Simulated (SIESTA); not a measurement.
**A series of single points on PtSe2**

System: PtSe2 (3 atoms in the cell).
Method: Kohn-Sham DFT of a periodic cell, PBEsol, PseudoDojo 0.4 standard, converted to PSML, no spin polarisation (SIESTA 5.4.2).

The 7 runs differ only in the geometry, by an even scaling of the cell at fixed fractional positions. The structure derives from an entry of the Crystallography Open Database.

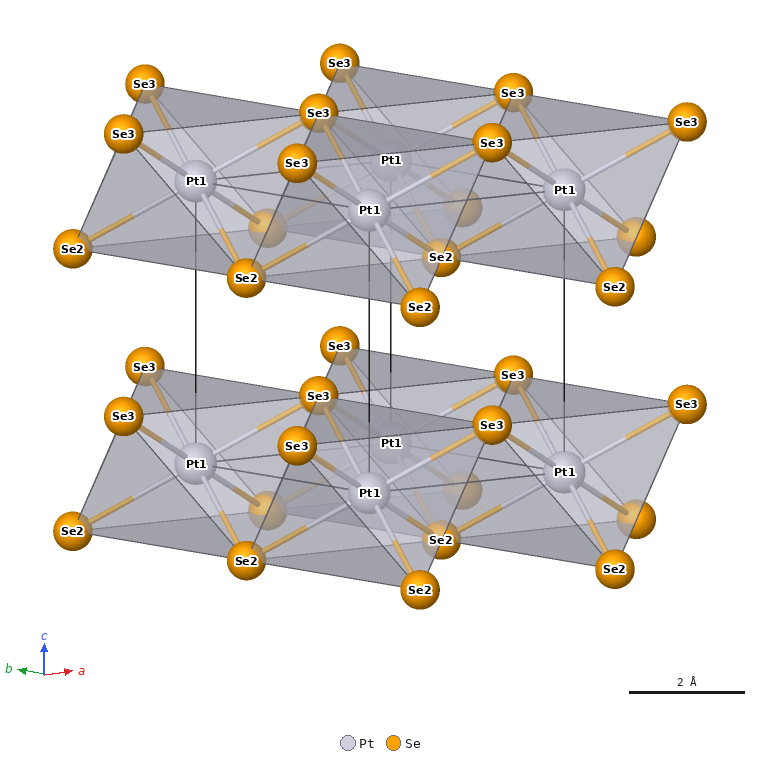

Figure 1. The structure of run 4 (polyhedral view of the cell of the calculation, seen at an oblique angle; polyhedra are completed across the faces of the cell; atoms are numbered from 1 in the order of the input). An atom can appear more than once, as a periodic image.

## Input of run 4
```
SystemName                      Sudovikovite
SystemLabel                     PtSe2
NumberOfSpecies                 2
NumberOfAtoms                   3
%block ChemicalSpeciesLabel
  1  78 Pt
  2  34 Se
%endblock ChemicalSpeciesLabel

LatticeConstant                 1.0 Ang
%block LatticeVectors
     3.7240000000     0.0000000000     0.0000000000
    -1.8620000000     3.2250786037     0.0000000000
     0.0000000000     0.0000000000     5.0620000000
%endblock LatticeVectors
AtomicCoordinatesFormat         Fractional
%block AtomicCoordinatesAndAtomicSpecies
     0.0000000000     0.0000000000     0.0000000000  1  Pt
     0.6666666667     0.3333333333     0.7500000000  2  Se
     0.3333333333     0.6666666667     0.2500000000  2  Se
%endblock AtomicCoordinatesAndAtomicSpecies

%block kgrid.MonkhorstPack
    8   0   0  0.0
    0   8   0  0.0
    0   0   5  0.0
%endblock kgrid.MonkhorstPack
XC.Functional                   GGA
XC.Authors                      PBEsol
PAO.BasisSize                   DZP
PAO.EnergyShift                 0.003 Ry
Mesh.Cutoff                     800 Ry
OccupationFunction              FD
ElectronicTemperature           0.05 eV
MaxSCFIterations                120
SCF.MustConverge                false
SCF.Mixer.Method                Pulay
SCF.Mixer.Weight                0.25
SCF.Mixer.History               8
SCF.DM.Tolerance                5.0e-05
SCF.H.Tolerance                 1.0e-03 eV
WriteForces                     true
Charge.Mulliken                 end
%block PAO.Basis
  Pt 5
  n=5 0 2
    2.732 0.000
  n=6 0 2
    7.268 0.000
  n=5 1 2
    3.260 0.000
  n=6 1 1
    7.268
  n=5 2 2
    5.669 0.000
  Se 4
  n=4 0 2
    5.129 0.000
  n=4 1 2
    6.708 0.000
  n=3 2 2
    2.662 0.000
  n=4 2 1
    6.708
%endblock PAO.Basis
```

Command:
```bash
siesta < PtSe2.fdf > PtSe2.out 2>&1
```

Run 2 differs from it as follows:
```diff
-     3.7240000000     0.0000000000     0.0000000000
-    -1.8620000000     3.2250786037     0.0000000000
-     0.0000000000     0.0000000000     5.0620000000
+     3.6736695059     0.0000000000     0.0000000000
+    -1.8368347530     3.1814911172     0.0000000000
+     0.0000000000     0.0000000000     4.9935862081
```

## Results, with one run withheld

| run | volume per atom (Å³) | free energy per atom, from the lowest run given (meV) | pressure (GPa) |
| --- | --- | --- | --- |
| 1 | 19.049 | 107.08 | 17.47 |
| 2 | 19.455 | ? | ? |
| 3 | 19.860 | 39.10 | 9.78 |
| 4 | 20.265 | 18.59 | 6.53 |
| 5 | 20.671 | 5.84 | 3.61 |
| 6 | 21.076 | 0.00 | 1.04 |
| 7 | 21.481 | 0.32 | −1.27 |

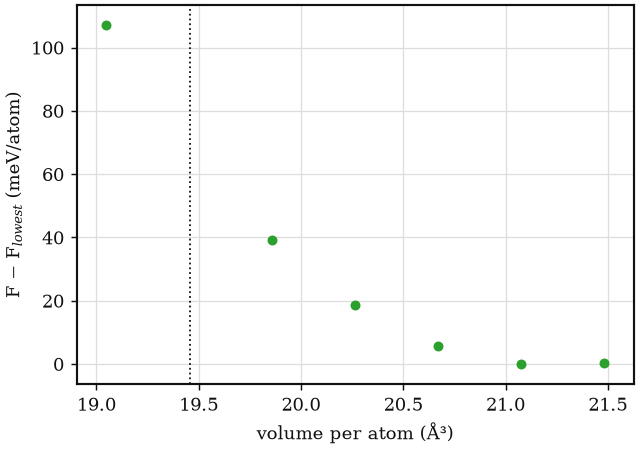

Figure 2. Free energy per atom of the runs given; the dotted line marks run 2.

Fit the runs given and predict run 2.

A cubic polynomial in V^(−2/3) (the Birch–Murnaghan form), fitted to the 6 runs given, misses them by at most 0.02 meV per atom. With x = V^(−2/3) − 0.13406 Å⁻², it reads F = 14.498 + 8132.6 x + 1.1094e+06 x² + 3.4515e+06 x³ (meV per atom). At run 2 it gives 68.20 meV per atom, and the run itself gives 68.38. The slope of the fit gives a pressure −dF/dV of 13.36 GPa there, and the run prints 13.44 GPa. The two needn't agree exactly: the fit is approximate, and the printed stress carries an error of its own. The fit has its minimum at 21.254 Å³ per atom, where V d²F/dV² gives 122 GPa. Cell shape and fractional positions are held, so this is the stiffness under even scaling; the relaxed bulk modulus wasn't computed and can be far lower in a crystal of layers, chains or molecules like this one.

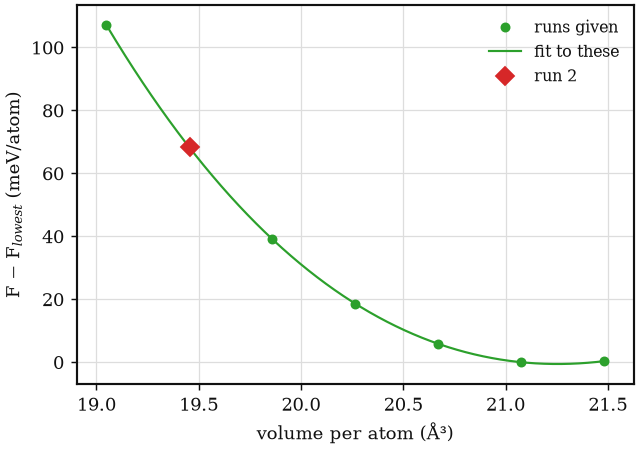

Figure 3. The fit and the withheld run.

## Some lines of the output (run 2)
```
[...]
outcell: Cell volume (Ang**3)        :     58.3638
stepf: Fermi-Dirac step function
siesta: Etot    =    -10133.148606
siesta: FreeEng =    -10133.148608
        iscf     Eharris(eV)        E_KS(eV)     FreeEng(eV)     dDmax    Ef(eV) dHmax(eV)
siesta: E_KS(eV) =           -10142.9003
siesta: E_KS - E_eggbox =    -10142.9003
siesta: Etot    =    -10142.900256
siesta: FreeEng =    -10142.906715
siesta:         Fermi =      -3.515362
siesta: Cell volume =         58.363772 Ang**3
    Orbital volume contribution        =           2.283938 eV
```

Notes: Points of doubt noted for this run: mulliken charges mean little with such far-reaching orbitals. Spin–orbit coupling is left out, which matters for Pt. With a small basis of atomic orbitals these values can differ much from converged plane-wave results.

Run times: 7 timed runs behind this (PBEsol single point; inputs of 3 atoms) took 40 to 45 s of wall time each (median 42 s), on one thread of Intel Xeon 6975P-C (Granite Rapids). Launch command of the longest: `siesta PtSe2.fdf > PtSe2.out 2>&1`. The hosts were shared, so the times are rough.
